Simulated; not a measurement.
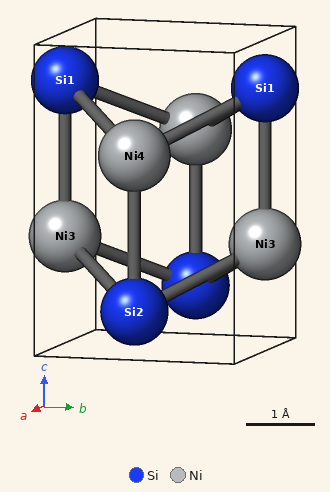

Figure 1. The input geometry of run A (ball-and-stick view of the cell of the calculation, seen slightly off an axis; atoms are numbered from 1 in the order of the input).

# NiSi: a changed input and its effect

System: NiSi (P4/nmm, 4 atoms in the cell).
Method of run A: DFT, r2SCAN, plane waves, PAW, no spin polarisation.

The structure derives from an entry of the Crystallography Open Database. Text and figures count atoms from 1; the logs count them from 0 in places.

**Input file, run A**
```yaml
crystal:
  lattice:
    - [3.1140303343, 0.0, 0.0]
    - [0.0, 3.1140303343, 0.0]
    - [0.0, 0.0, 4.6748234858]
  atoms:
    - { symbol: Si, position: [0.5, 0.0, 0.8439952066] }
    - { symbol: Si, position: [0.0, 0.5, 0.1560047934] }
    - { symbol: Ni, position: [0.5, 0.0, 0.3432993657] }
    - { symbol: Ni, position: [0.0, 0.5, 0.6567006343] }
basis:
  ecutwfc: "700 eV"
kpoints:
  mp_grid: { grid: [14, 14, 10] }
hamiltonian:
  xc: r2scan
scf:
  occupations: { method: gaussian, width: 0.1 }
  mixing: { algorithm: msr1, beta: 0.2 }
output:
  forces: true
  eigenvalues: true
  stress: true
relax:
  adjacent_minimum: "off"
  f_tol: 0.01
  max_steps: 80
  cell: { stress_tol: 0.05 }
```

Launched with:
```bash
dft run input.yaml --threads 1 --pin off --max-ram 3072MiB --backend cpu --events-out ev --progress --plain --runs-dir out
```

Hardware: 1 thread of Intel Xeon (Granite Rapids), 192 GiB of memory available, shared host.

**Output, shortened to warnings, some set-up lines, iterations and results (run A)**
```
Basis set: ecut = 700 eV, 1917 PW (Γ), exchange–correlation on 108×108×180 points (64 copies of the dense FFT grid, shifted against one another)
Symmetry: 16 space group operations
k-points: 216 of 1960
Initial density: superposition of atomic densities (neutral atoms: chi_scale 0, normalization atom), corrected by the library's trained network
[...]
SCF iter   1: F=—  HF=-12970.259632 eV  |F-HF|=—  |Δ(HF+E_count)|=         —  Δρ=3.16e-2  dr2=3.93e-1  dr2_τ=1.19e-1  ethr=1.77e-3  ⟨swp⟩=4.9  Hψ=27164  notcnv=0
SCF iter   2: F=—  HF=-12970.377530 eV  |F-HF|=—  |Δ(HF+E_count)|=   1.18e-1  Δρ=1.22e-2  dr2=7.03e-2  dr2_τ=1.81e-3  ethr=8.92e-4  ⟨swp⟩=2.9  Hψ=9293  notcnv=0  defer=149
SCF iter   3: F=—  HF=-12970.370273 eV  |F-HF|=—  |Δ(HF+E_count)|=   7.26e-3  Δρ=6.33e-3  dr2=2.07e-2  dr2_τ=1.43e-4  ethr=1.60e-4  ⟨swp⟩=1.3  Hψ=5800  notcnv=0  defer=149
SCF iter   4: F=—  HF=-12970.365973 eV  |F-HF|=—  |Δ(HF+E_count)|=   4.30e-3  Δρ=3.65e-3  dr2=2.74e-3  dr2_τ=2.68e-5  ethr=4.70e-5  ⟨swp⟩=2.1  Hψ=7796  notcnv=0  defer=149
SCF iter   5: F=—  HF=-12970.366728 eV  |F-HF|=—  |Δ(HF+E_count)|=   7.55e-4  Δρ=3.26e-3  dr2=2.73e-3  dr2_τ=1.90e-5  ethr=6.23e-6  ⟨swp⟩=2.0  Hψ=11207  notcnv=0  defer=149
[... 48 lines ...]
SCF iter   4: F=—  HF=-12970.366767 eV  |F-HF|=—  |Δ(HF+E_count)|=   1.09e-6  Δρ=1.02e-6  dr2=8.43e-11  dr2_τ=8.22e-11  ethr=1.48e-11  ⟨swp⟩=2.0  Hψ=8868  notcnv=0
SCF iter   5: F=—  HF=-12970.366767 eV  |F-HF|=—  |Δ(HF+E_count)|=   1.76e-9  Δρ=1.05e-6  dr2=3.16e-10  dr2_τ=2.29e-11  ethr=1.00e-12  ⟨swp⟩=5.6  Hψ=26162  notcnv=0
SCF iter   6: F=-12970.366767 eV  HF=-12970.366767 eV  |F-HF|=7.28e-12  |Δ(HF+E_count)|=  7.77e-10  Δρ=2.49e-7  dr2=1.87e-11  dr2_τ=7.42e-13  ethr=1.00e-12  ⟨swp⟩=3.7  …
SCF 6 converged in 6 iterations: F = -12970.366767 eV  dr2 = 1.87e-11
relax step   6: F+E_penalty+E_count = -12970.36676674 eV  Δ(F+E_penalty+E_count) = -1.094e-5 eV  max|allowed force component| = 3.415e-3 eV/Å  Δτ_max = 0.0000 Å  P = -0.000 …
basis re-selected at this cell: Δ(F+E_penalty+E_count) = -1.094e-5 eV, ΔP = +0.000 GPa vs the last step (what re-selecting the basis moved, of the pressure what is left beyond the Pulay correction that the steps carried, after the strain that the cell walked since its last selection, with what the …
SCF converged after 6 iterations
Free energy (F): -12970.366767 eV
Harris-Foulkes:  -12970.366767 eV  (|F-HF|=7.28e-12)
Internal energy: -12970.361479 eV  (E = F + TS)
E sigma→0 (E₀):  -12970.364123 eV
Entropy (-TS):   -0.005287 eV (-1.322 meV/atom)
Fermi energy:    16.096499 eV
--- Per-component energies (eV) ---
  E_band       = -646.912804
  E_kinetic    = 658.401122
  E_local      = -8889.879618  (includes V_loc(G=0)·N_el)
  E_nonlocal   = 1329.885634
  E_hartree    = 3853.658203
  E_xc         = -265.778572
  E_vxc        = -342.426925  (∫ρ·V_xc dr)
  E_paw        = -4330.466076  (= ΣΔE_a)
  E_vpaw       = -1132.603014  (= ΣTr[D̂ρ^β])
  E_aug_tail   = 0.000223  (compensation charges beyond the density's cutoff)
  E_vtau       = 22.393871  (kinetic-family band-sum trace: ∫τ·v_τ [+ j·A + Jᵃ·Aᵃ] dr)
  E_ewald      = -5325.429392
  E_core_change = -0.753003  (= ΣΔE_core)
  E_smearing   = -0.005287  (= −TS)
  E_closure    = 0.000000  (closes the sum)
  Σ components = -12970.366767   (vs F -12970.366767, Δ=0.00e0)
--- Forces (eV/Å), atoms counted from 1 ---
  atom   1  Si    -0.00000000     0.00000000     0.00179398
  atom   2  Si     0.00000000     0.00000000    -0.00179398
  atom   3  Ni     0.00000000     0.00000000     0.00341540
  atom   4  Ni    -0.00000000     0.00000000    -0.00341540
  max |Σ_I F_I| component: 4.34e-19 eV/Å
--- Stress (GPa, compression-positive) ---
        0.009170       0.000000       0.000000
        0.000000       0.009170       0.000000
        0.000000       0.000000      -0.018417
  P = ⅓ Tr σ = -0.0000 GPa (-0.000 kbar)
--- Relaxed structure (5 steps of the walk, 4 accepted, 1 SCFs on fresh bases) ---
  F+E_penalty+E_count = -12970.36676674 eV   max|allowed force component| = 3.415e-3 eV/Å   (the final SCF, on the basis selected at the relaxed cell)
  cell:  # Å, volume = 45.4400 Å³
    - [3.1226091558079405, -4.2050035633867356e-35, 0.0]
    - [-4.2050035633867356e-35, 3.1226091558079405, 0.0]
    - [0.0, 0.0, 4.660178891083939]
  atoms:
[...]
```

For run B the input was changed thus:
```diff
-  ecutwfc: "700 eV"
+  ecutwfc: 500
-  mixing: { algorithm: msr1, beta: 0.2 }
```

What does this change do to the results?

The free energy of run B is 1.3 meV per atom higher, which comes mainly from the change of cutoff or grids; a solver setting shouldn't move a converged energy. More plane waves can only lower the energy of a fixed Hamiltonian, so the higher cutoff gives the lower value. The SCF takes 42 iterations over all geometry steps against 46. On the same kind of shared host run B took about 0.55 times as long.

**Output, shortened to warnings, some set-up lines, iterations and results (run B)**
```
Basis set: ecut = 500 eV, 1157 PW (Γ), exchange–correlation on 96×96×144 points (64 copies of the dense FFT grid, shifted against one another)
Symmetry: 16 space group operations
k-points: 216 of 1960
Initial density: superposition of atomic densities (neutral atoms: chi_scale 0, normalization atom), corrected by the library's trained network
[...]
SCF iter   1: F=—  HF=-12970.254190 eV  |F-HF|=—  |Δ(HF+E_count)|=         —  Δρ=3.18e-2  dr2=3.98e-1  dr2_τ=1.19e-1  ethr=1.77e-3  ⟨swp⟩=5.2  Hψ=24881  notcnv=0
SCF iter   2: F=—  HF=-12970.393444 eV  |F-HF|=—  |Δ(HF+E_count)|=   1.39e-1  Δρ=2.58e-2  dr2=1.54e-1  dr2_τ=2.24e-3  ethr=9.03e-4  ⟨swp⟩=2.8  Hψ=11421  notcnv=0  defer=149
SCF iter   3: F=—  HF=-12970.364547 eV  |F-HF|=—  |Δ(HF+E_count)|=   2.89e-2  Δρ=7.89e-3  dr2=2.85e-2  dr2_τ=7.41e-5  ethr=3.50e-4  ⟨swp⟩=2.1  Hψ=9016  notcnv=0  defer=149
SCF iter   4: F=—  HF=-12970.360648 eV  |F-HF|=—  |Δ(HF+E_count)|=   3.90e-3  Δρ=2.40e-3  dr2=1.38e-3  dr2_τ=2.11e-5  ethr=6.48e-5  ⟨swp⟩=1.3  Hψ=7842  notcnv=0  defer=148
SCF iter   5: F=—  HF=-12970.360756 eV  |F-HF|=—  |Δ(HF+E_count)|=   1.08e-4  Δρ=1.35e-3  dr2=4.75e-4  dr2_τ=7.74e-6  ethr=3.14e-6  ⟨swp⟩=2.0  Hψ=9636  notcnv=0  defer=147
[... 44 lines ...]
SCF iter   4: F=—  HF=-12970.361508 eV  |F-HF|=—  |Δ(HF+E_count)|=   4.80e-7  Δρ=1.27e-6  dr2=1.39e-10  dr2_τ=1.08e-10  ethr=2.24e-11  ⟨swp⟩=2.0  Hψ=8900  notcnv=0
SCF iter   5: F=—  HF=-12970.361508 eV  |F-HF|=—  |Δ(HF+E_count)|=   1.83e-9  Δρ=1.36e-6  dr2=3.21e-10  dr2_τ=5.47e-11  ethr=1.00e-12  ⟨swp⟩=5.1  Hψ=25687  notcnv=0
SCF iter   6: F=-12970.361508 eV  HF=-12970.361508 eV  |F-HF|=1.53e-10  |Δ(HF+E_count)|=   1.54e-9  Δρ=2.77e-7  dr2=9.27e-12  dr2_τ=5.92e-12  ethr=1.00e-12  ⟨swp⟩=3.4  …
SCF 6 converged in 6 iterations: F = -12970.361508 eV  dr2 = 9.27e-12
relax step   6: F+E_penalty+E_count = -12970.36150826 eV  Δ(F+E_penalty+E_count) = -6.409e-5 eV  max|allowed force component| = 3.597e-3 eV/Å  Δτ_max = 0.0000 Å  P = -0.001 …
basis re-selected at this cell: Δ(F+E_penalty+E_count) = -6.409e-5 eV, ΔP = +0.002 GPa vs the last step (what re-selecting the basis moved, of the pressure what is left beyond the Pulay correction that the steps carried, after the strain that the cell walked since its last selection, with what the …
SCF converged after 6 iterations
Free energy (F): -12970.361508 eV
Harris-Foulkes:  -12970.361508 eV  (|F-HF|=1.53e-10)
Internal energy: -12970.356222 eV  (E = F + TS)
E sigma→0 (E₀):  -12970.358865 eV
Entropy (-TS):   -0.005286 eV (-1.322 meV/atom)
Fermi energy:    16.098773 eV
--- Per-component energies (eV) ---
  E_band       = -646.823131
  E_kinetic    = 658.554487
  E_local      = -8889.057339  (includes V_loc(G=0)·N_el)
  E_nonlocal   = 1328.952998
  E_hartree    = 3853.023532
  E_xc         = -265.812149
  E_vxc        = -342.481377  (∫ρ·V_xc dr)
  E_paw        = -4329.788289  (= ΣΔE_a)
  E_vpaw       = -1131.237432  (= ΣTr[D̂ρ^β])
  E_aug_tail   = 0.000487  (compensation charges beyond the density's cutoff)
  E_vtau       = 22.398161  (kinetic-family band-sum trace: ∫τ·v_τ [+ j·A + Jᵃ·Aᵃ] dr)
  E_ewald      = -5325.476946
  E_core_change = -0.753003  (= ΣΔE_core)
  E_smearing   = -0.005286  (= −TS)
  E_closure    = -0.000000  (closes the sum)
  Σ components = -12970.361508   (vs F -12970.361508, Δ=0.00e0)
--- Forces (eV/Å), atoms counted from 1 ---
  atom   1  Si     0.00000000     0.00000000     0.00196932
  atom   2  Si     0.00000000     0.00000000    -0.00196932
  atom   3  Ni     0.00000000     0.00000000     0.00359731
  atom   4  Ni     0.00000000     0.00000000    -0.00359731
  max |Σ_I F_I| component: 4.34e-19 eV/Å
--- Stress (GPa, compression-positive) ---
        0.008089       0.000000       0.000000
        0.000000       0.008089       0.000000
        0.000000       0.000000      -0.018979
  P = ⅓ Tr σ = -0.0009 GPa (-0.009 kbar)
--- Relaxed structure (5 steps of the walk, 4 accepted, 1 SCFs on fresh bases) ---
  F+E_penalty+E_count = -12970.36150826 eV   max|allowed force component| = 3.597e-3 eV/Å   (the final SCF, on the basis selected at the relaxed cell)
  cell:  # Å, volume = 45.4373 Å³
    - [3.1224952053795425, -4.2707067440646534e-35, 0.0]
    - [-4.2707067440646534e-35, 3.1224952053795425, 0.0]
    - [0.0, 0.0, 4.66024979113226]
  atoms:
[...]
```

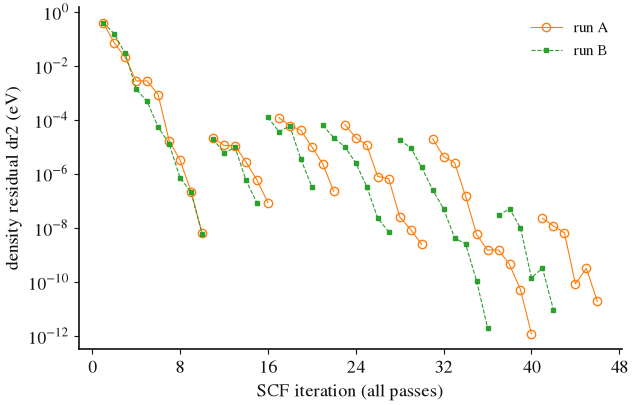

Figure 2. Convergence of the two runs: density residual dr2 against the SCF iteration. A break in a curve parts two SCF passes. Run A takes 46 iterations in all, and run B takes 42.

**The two runs side by side**

```tsv
quantity	run A	run B
outcome	converged	converged
free energy per atom (eV)	−3242.5917	−3242.5904
energy per atom, smearing taken to zero (eV)	−3242.5910	−3242.5897
gap on the mesh (eV)	0.00	0.00
pressure (GPa)	0.00	0.00
largest force (eV/Å)	0.003	0.004
SCF iterations	46	42
irreducible k-points	216	216
wall time (shared host)	3 min	99 s
```

For both runs: The run has no spin polarisation, so a magnetic state may lie lower.
